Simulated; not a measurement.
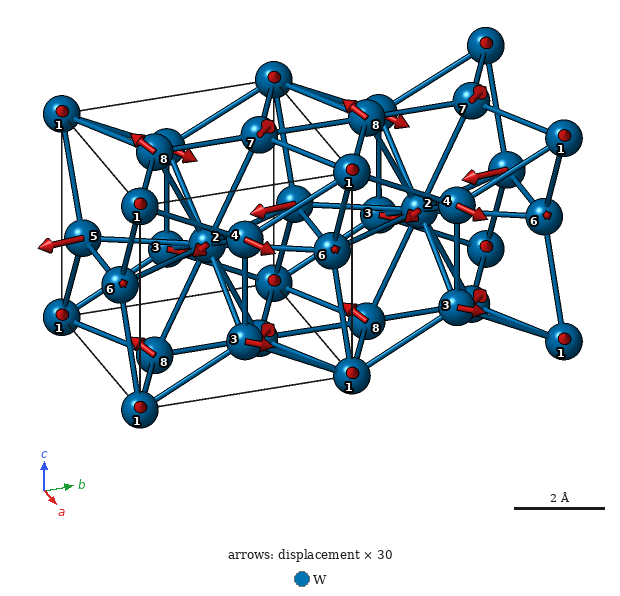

This is a relaxation of solid W (set up in P1). The starting structure is drawn; red arrows show the displacements, 30 times their true length.

Style: ball-and-stick. Shown: the cell of the calculation, repeated 1 × 2 × 1 with one cell outlined, from a free direction.

Case: all atoms moved at random, sigma 0.02 Å for each component; relaxed back.

These are results of DFT PBEsol, scalar-relativistic, plane waves, PAW, not measurements.

Input file:
```yaml
crystal:
  lattice:
    - [5.0320434148, 0.0, 0.0]
    - [0.0, 5.0320434148, 0.0]
    - [0.0, 0.0, 5.0320434148]
  atoms:
    - { symbol: W, position: [-0.0015670077, 0.0003224521, -0.0018832945] }
    - { symbol: W, position: [0.5012487478, 0.5019248958, 0.5023883325] }
    - { symbol: W, position: [-0.00175081, 0.4959920584, 0.250798851] }
    - { symbol: W, position: [-0.0038917328, 0.4964998347, 0.7511850772] }
    - { symbol: W, position: [0.2486257894, 0.0076841037, 0.4997756527] }
    - { symbol: W, position: [0.7501618888, -0.0013815158, 0.4997298437] }
    - { symbol: W, position: [0.5034302473, 0.7464013923, -0.0001769852] }
    - { symbol: W, position: [0.5037428773, 0.2525567789, -0.0018174773] }
basis:
  ecutwfc: 420
kpoints:
  mp_grid: { grid: [8, 8, 8] }
hamiltonian:
  xc: pbesol
scf:
  occupations: { method: gaussian, width: 0.15 }
output:
  forces: true
  stress: true
  eigenvalues: true
relax:
  adjacent_minimum: "off"
  f_tol: 0.01
  max_steps: 80
```

Launched with:
```bash
dft run input.yaml --threads 2 --pin off --max-ram 5120MiB --backend cpu --events-out ev --progress --plain --runs-dir out
```

Question: Describe the change and its energy.

Answer: The energy falls by 5.8 meV per atom in 2 accepted moves (3 points after the start). Largest force component: 0.72 eV/Å at the start, 0.00014 eV/Å at the end. The line search rejected the trial step at point 1 of the run, counted from 0. W5 moves most: 0.039 Å roughly along [1 −3 0]. The lattice vectors keep their values. Some distances before and after: W4–W5 3.136 → 3.081 Å, W3–W5 3.032 → 3.081 Å, W3–W5 (another image) 3.128 → 3.081 Å, W4–W5 (another image) 3.044 → 3.081 Å. Among the angles between lasting bonds that change: W5–W6–W5 177.9° → 180.0°. Within 0.06 Å the space group is Pm at the start and Pm-3n at the end; at a tighter tolerance it can be lower. Cost: 6.8 min on 2 threads of Arm Neoverse V2, on a shared host, peak memory 1.6 GiB.
